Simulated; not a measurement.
System: Cu, space group I4/mmm (No. 139).

The given structure:
```xyz
1
Lattice="-1.4428 1.4428 1.3761 1.4428 -1.4428 1.3761 1.4428 1.4428 -1.3761" Properties=species:S:1:pos:R:3 pbc="T T T"
Cu    0.0000    0.0000    0.0000
```

Method: homogeneous strain of a crystal along one Voigt pattern with engineering shear, fractional coordinates fixed, by plane-wave density functional theory with PAW datasets, free energies less that of the undisturbed cell, pressure positive in compression; scalar-relativistic. Level: PBEsol, no spin polarisation.

```csv
setting,value
wave cutoff,420 eV
k mesh,24×24×24
occupations,Gaussian
smearing width,0.15 eV
k shift,"(0, 0, 0) (mesh steps)"
start,as given
strain pattern,"(0, 1, 0, 0, 0, 0) (xx yy zz yz xz xy with engineering shear)"
```

What does the calculation give for the energy change, tensile stress summed over the strain pattern and pressure against strain? The strain takes the values −0.1000, −0.0750, −0.0500, −0.0250, 0.0000, 0.0250, 0.0500, 0.0750, 0.0875, 0.1000.

The energy rises on both sides of the starting structure, which is therefore the lowest of these points. The energy change is 59.56 meV/atom at strain −0.1000 and 51.30 meV/atom at 0.1000; the lowest computed point is at strain 0.0000 (0.00 meV/atom), and no other minimum shows. The tensile stress summed over the strain pattern rises from −21.3 GPa at strain −0.1000 to 11.9 GPa at 0.1000, and changes sign near −0.009. The pressure falls from 20.5 GPa at strain −0.1000 to −13.2 GPa at 0.1000, and changes sign near −0.008. The slope of stress against strain at the start, which at zero pressure is the clamped-ion constant C22, is 144 GPa.

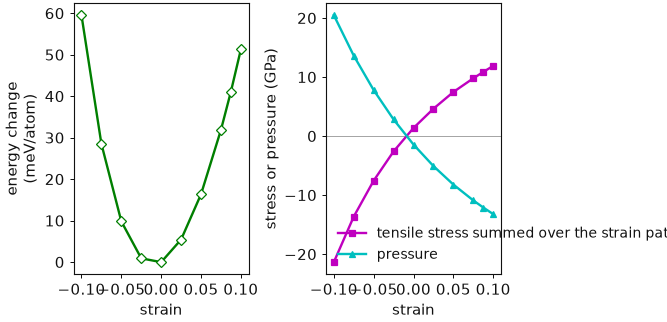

Note: reference crystal is not relaxed.

Timing: 10 of the runs behind this (PBEsol single point) needed 13 to 20 s of wall time each (median 15 s), on one thread of AMD EPYC 7R43 (Zen 3) or Arm Neoverse V1. Launch command: `dft run input.yaml --threads 1 --pin off --max-ram 2560MiB --backend cpu --events-out ev --progress --plain --runs-dir out`. The hosts were shared with other jobs. The program was a development build.
